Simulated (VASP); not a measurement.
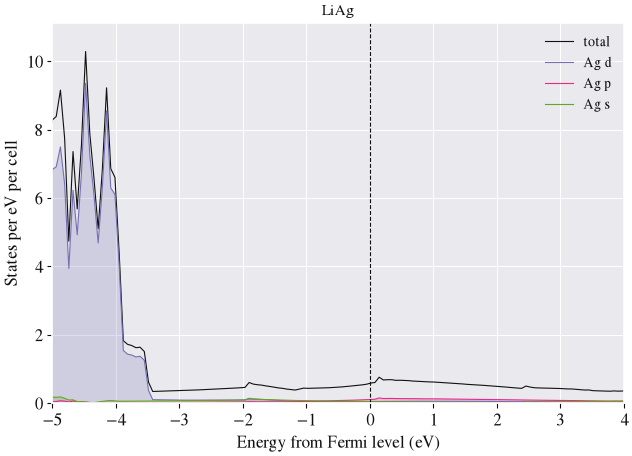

Density of states. Energies are counted from the Fermi level. The partial curves are projected inside the PAW spheres; the rest of the total lies in parts that aren't drawn and between the spheres.

System: CsCl-type LiAg, space group Pm-3m (No. 221), 2 atoms in the cell; cubic a = 3.179 Å.

Method: PBE, VASP PAW PBE potentials, release 64 (Li_sv, Ag), no spin polarisation, no spin-orbit coupling, 14×14×14 k mesh in the self-consistent step, 520 eV cutoff, Gaussian smearing of 0.1 eV (VASP 6.6.1).

**What is the density of states at the Fermi level?**

It is a metal. The density of states at the Fermi level is about 0.6 per eV and cell (mean within 0.25 eV), or 0.3 per atom.

**Where is the tallest peak in the window, and which states make it?**

The tallest peak in the window is at −4.5 eV; by projected weight it is Ag d almost alone (inside the spheres).

The density of states was taken on a 21×21×21 mesh with the tetrahedron method. The cell was derived from a database entry in an earlier step, so it needn't be the measured one.

Time and hardware: the VASP run behind this (2 atoms in its input) took 22 s (wall time) on one MPI rank of Intel Xeon 6975P-C (Granite Rapids). Command: `mpirun -np 1 vasp_std > vasp.out`. The host was shared, so the time is rough.
